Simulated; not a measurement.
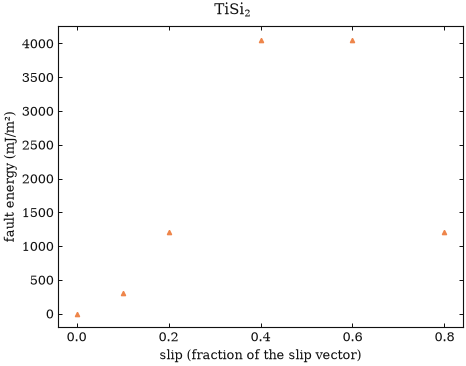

Plotted: fault energy against slip for TiSi₂, space group Cmcm (No. 63).

The given structure:
```
CELL_PARAMETERS angstrom
-3.51705 0.00000 0.00000
0.00000 0.00000 -3.55562
0.00000 -13.34825 0.00000
ATOMIC_POSITIONS crystal
Ti 0.00000 0.25000 0.72142
Ti 0.50000 0.25000 0.22142
Ti 0.00000 0.75000 0.92638
Ti 0.50000 0.75000 0.42638
Si 0.00000 0.25000 0.38389
Si 0.50000 0.25000 0.88389
Si 0.00000 0.75000 0.26391
Si 0.50000 0.75000 0.76391
Si 0.00000 0.25000 0.07362
Si 0.50000 0.25000 0.57362
Si 0.00000 0.75000 0.57418
Si 0.50000 0.75000 0.07418
```

Method: rigid slide of a crystal across a plane by tilting cell vector c, one fault a cell, unrelaxed, by plane-wave density functional theory with PAW datasets, free energies less that of the undisturbed cell; scalar-relativistic. Level: PBEsol, no spin polarisation.

| setting | value |
| --- | --- |
| wave cutoff | 420 eV |
| k mesh | 13×13×4 |
| occupations | Gaussian |
| smearing width | 0.15 eV |
| k shift | (0, 0, 0) (mesh steps) |
| start | relaxed |
| height of the cut | 0 (fraction of cell vector c) |
| slip vector | (1, 0) (multiples of cell vectors a and b) |

The points at slip 0.6 and 0.8 follow from computed ones by symmetry.

From this curve and the settings, what does the calculation give for the shear traction at the same points?

The shear traction goes from 0.00 GPa at slip 0.0 to −33.13 GPa at 0.8, not monotonically, with a high of 34.70 GPa at 0.4 and a low of −34.70 GPa at 0.6.

```
slip (fraction of the slip vector)  shear traction (GPa)
                               0.0                  0.00
                               0.1                 17.67
                               0.2                 33.13
                               0.4                 34.70
                               0.6                -34.70
                               0.8                -33.13
```

Run times: 4 of the runs behind this (PBEsol single point; inputs of 12 atoms) needed 32 to 91 s of wall time each, on 2 threads of Arm Neoverse V2. Launch command: `dft run input.yaml --threads 2 --pin off --max-ram 5120MiB --backend cpu --events-out ev --progress --plain --runs-dir out`. The hosts were shared, so the times are rough. The program was a development build.
